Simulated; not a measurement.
VIr: several calculations on one system

## 1. Relaxation

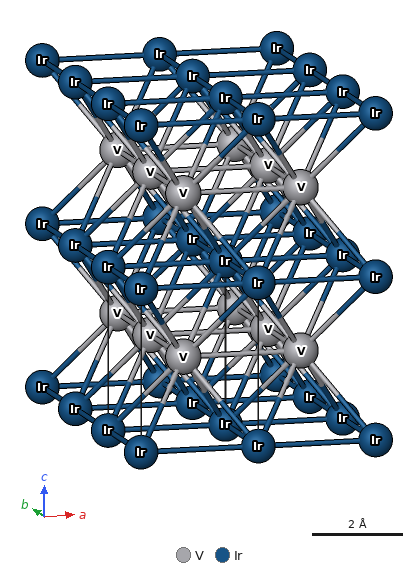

Starting structure of crystalline VIr (set up in P4/mmm). A ball-and-stick model of the cell of the calculation, repeated 2 × 3 × 2 with one cell outlined, seen slightly off an axis.

Case: biaxial strain in the a-b plane of -1.5 %; c and atoms relaxed.

Level of theory: DFT PBE, scalar-relativistic, plane waves, PAW.

Input
```yaml
crystal:
  lattice:
    - [2.7109543796, 0.0, 0.0]
    - [0.0, 2.7109543796, 0.0]
    - [0.0, 0.0, 3.700404851]
  atoms:
    - { symbol: V, position: [0.5, 0.5, 0.5] }
    - { symbol: Ir, position: [0.0, 0.0, 0.0] }
basis:
  ecutwfc: 420
kpoints:
  mp_grid: { grid: [16, 16, 12] }
hamiltonian:
  xc: pbe
scf:
  occupations: { method: gaussian, width: 0.1 }
output:
  forces: true
  stress: true
  eigenvalues: true
relax:
  adjacent_minimum: "off"
  f_tol: 0.008
  max_steps: 40
  cell: { stress_tol: 0.015, fix: [a, b, gamma] }
```

Command:
```bash
dft run input.yaml --threads 1 --pin off --max-ram 1331MiB --backend cpu --events-out ev --progress --plain --runs-dir out
```

> Where does the relaxation end?

The atoms keep their places relative to the cell (all moves are under 0.005 Å). The drawn cell changes as follows: a = b unchanged at 2.711 Å, c 3.700 → 3.731 Å (+0.8 %); the volume changes by +0.8 %. Among the contacts that change: V1–Ir2 2.664 → 2.675 Å. The space group stays P4/mmm (No. 123). Over 3 accepted moves (4 points after the start) the energy falls by 2.3 meV per cell of the calculation. All forces vanish by symmetry, so only the cell relaxes. The pressure goes from 6.14 to 3.69 GPa. The SCF was repeated once at an unchanged geometry on a basis and grid sized afresh for the cell, which shifted the energy by 0.1 meV per cell of the calculation at most.

After the run, drawn alike:

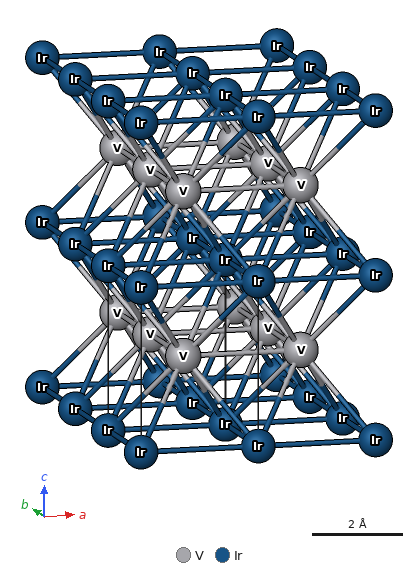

## 2. Relaxation

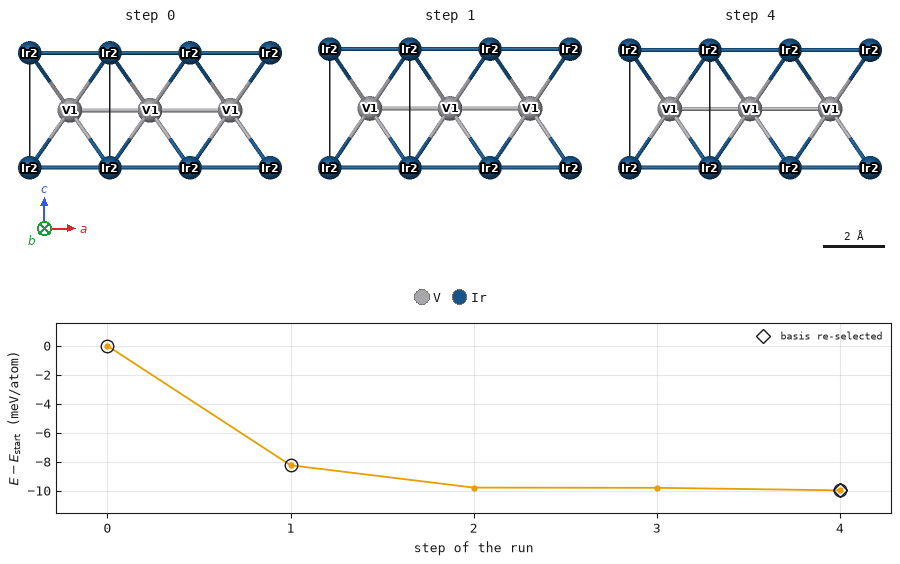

Frames of a relaxation of crystalline VIr (set up in P4/mmm), marked on the history of the run. Style: ball-and-stick. Shown: the cell of the calculation, repeated 3 × 1 × 1 with one cell outlined, along the b axis.

Case: biaxial strain in the a-b plane of -4.5 %; c and atoms relaxed.

Level of theory: DFT PBE, scalar-relativistic, plane waves, PAW. Set-up: plane-wave cutoff 420 eV; k-point mesh 16 × 16 × 12; occupations gaussian; smearing width 0.1 eV; no spin polarisation; cell relaxed at fixed a, b, gamma; force threshold 0.008 eV/Å; at most 40 steps.

Question: Describe the path.

Answer: The atoms keep their places relative to the cell (all moves are under 0.005 Å). The drawn cell changes as follows: a = b unchanged at 2.628 Å, c 3.766 → 3.854 Å (+2.3 %); the volume changes by +2.3 %. Among the contacts that change: V1–Ir2 2.646 → 2.677 Å. The space group stays P4/mmm (No. 123). Over 3 accepted moves (4 points after the start) the energy falls by 10.0 meV per atom. All forces vanish by symmetry, so only the cell relaxes. The pressure goes from 21.30 to 13.64 GPa. The SCF was repeated once at an unchanged geometry on a basis and grid sized afresh for the cell, which shifted the energy by 0.2 meV per atom at most. From step 0 to 1: volume +3.2 %, energy −8.2 meV per atom. From step 1 to 4: volume −0.9 %, energy −1.7 meV per atom.

```tsv
step	E − E(0), meV/atom	pressure, GPa	volume, Å³/atom	note
0	0.00	21.30	13.010	
1	-8.24	10.87	13.432	
2	-9.78	13.44	13.320	
3	-9.80	13.64	13.312	
4	-9.97	13.64	13.312	same geometry, new basis
```

## 3. A change

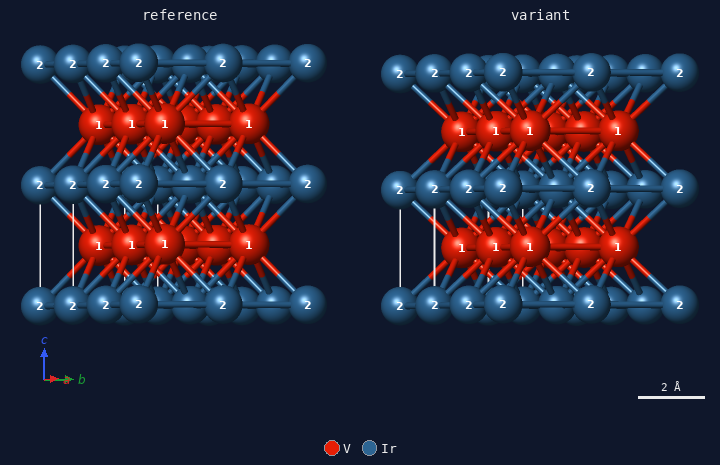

Left: crystalline VIr (set up in P4/mmm). Right: the same structure after one change, at the same scale. The picture is a ball-and-stick view of the cell of the calculation, repeated 3 × 2 × 2 with one cell outlined, seen from a free direction.

The calculation used an electronic-structure code, DFT PBE, scalar-relativistic, plane waves, PAW. (plane-wave cutoff 420 eV; k-point mesh 16 × 16 × 12; occupations gaussian; smearing width 0.1 eV; no spin polarisation)

What was changed?

Biaxial strain in the a–b plane, +4.5 %, is applied. The c axis and the atoms are relaxed.

And its effect?

The drawn cell changes as follows: a = b 2.752 → 2.876 Å (+4.5 %), c 3.667 → 3.524 Å (−3.9 %); the volume changes by +4.9 %. No atom moves by more than 0.005 Å relative to the cell. Some distances before and after: V–V 2.752 → 2.876 Å, Ir–Ir 2.752 → 2.876 Å, Ir–V 2.674 → 2.691 Å. The space group stays P4/mmm (No. 123). The energy rises by 70.0 meV per atom. The pressure goes from 0.0 to −11.1 GPa. The principal stresses (compression positive) are 0.0 GPa along c and −16.7 GPa across it.

## 4. Series

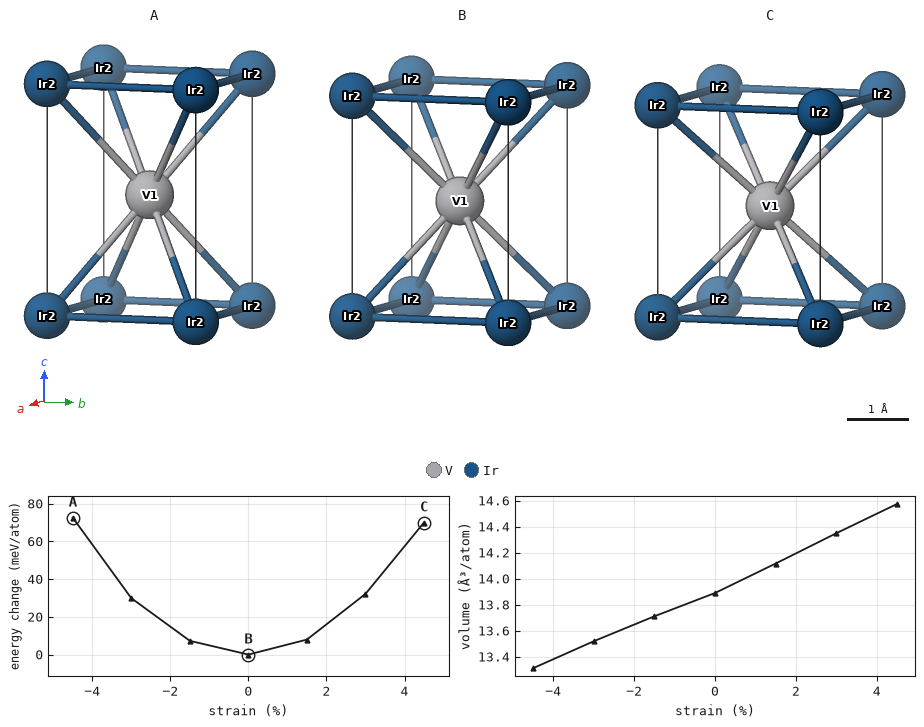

Members of a series of calculations on solid VIr (set up in P4/mmm), marked on the first curve. A ball-and-stick model of the cell of the calculation, seen slightly off an axis.

Method: DFT PBE, scalar-relativistic, plane waves, PAW. (plane-wave cutoff 420 eV; k-point mesh 16 × 16 × 12; occupations gaussian; smearing width 0.1 eV; no spin polarisation)

Question: Describe the series.

Answer: Biaxial strain in the a–b plane, c and atoms relaxed. A (strain −4.5 %): energy change 72.6 meV/atom, volume 13.31 Å³ per atom. B (strain 0.0 %): energy change 0.0 meV/atom, volume 13.89 Å³ per atom. C (strain 4.5 %): energy change 70.0 meV/atom, volume 14.57 Å³ per atom. The rest compares A with C. Cell: a = b 2.628 → 2.876 Å (+9.4 %), c 3.854 → 3.524 Å (−8.6 %). Volume +9.5 %. Among the bonded contacts that change: V–V 2.628 → 2.876 Å, Ir–Ir 2.628 → 2.876 Å, Ir–V 2.677 → 2.691 Å.

Wall-clock times with 2 atoms in the input, where recorded: PBE single point, 8.6 s; PBE cell relaxation (6 runs), 51 to 56 s each. They ran on one thread (processor not recorded). The times give a sense of scale, and aren't a controlled comparison. The program was a development build.
